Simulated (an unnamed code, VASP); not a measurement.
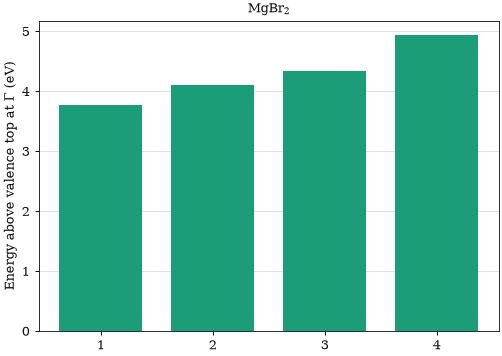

Lowest conduction level at Γ, counted from the valence-band top at Γ, by several methods on one cell of CdI2-type MgBr2, space group P-3m1, 3 atoms in the cell, volume scaled by a factor 1.04; a = 3.860 Å, c = 6.342 Å (hexagonal axes). All runs are without spin-orbit coupling and carry no moments.

Question: Which column is which method? They are r2SCAN, RPBE, PBE and LDA.

Answer: 1 is LDA; 2 is PBE; 3 is RPBE; 4 is r2SCAN.

| method | program | Γ (eV) |
| --- | --- | --- |
| LDA | unnamed code | 3.77 |
| PBE | unnamed code | 4.10 |
| RPBE | VASP | 4.33 |
| r2SCAN | unnamed-code LAPW | 4.93 |

Settings. LDA: unnamed-code PAW, 7×7×4 k mesh, 420 eV cutoff, Fermi-Dirac smearing of 0.05 eV (unnamed code). PBE: unnamed-code PAW, 8×8×5 k mesh, 420 eV cutoff, Fermi-Dirac smearing of 0.05 eV (unnamed code). RPBE: RPBE with D3 dispersion, VASP PAW PBE potentials, release 54 (Br, Mg), 8×8×4 k mesh, 520 eV cutoff, Gaussian smearing of 0.05 eV (VASP 6.6.1). r2SCAN: all-electron LAPW, 8×8×5 k mesh, Fermi-Dirac smearing of 0.05 eV (unnamed code).

These are four of the 5 methods that were run on this cell. The runs come from different programs and meshes, which adds differences of its own. The cell's inner coordinates are idealised or old. Spin-orbit coupling is left out, which matters for Br. LDA, GGA and most meta-GGA functionals understate gaps. LDA and RPBE: the PAW data sets were made with another functional. PBE: this functional lacks dispersion, which binds the layers, so the pressure across them comes out too large.

Wall times: LDA single point in the unnamed code, 1.7 s on one thread; PBE single point in the unnamed code, 2 s on 2 threads; r2SCAN single point in the unnamed code, 14 s on 2 threads. They ran on various Arm Neoverse and Intel Xeon processors. Each time covers all that its run computed. The hosts were shared with other jobs. The unnamed code was a development build.
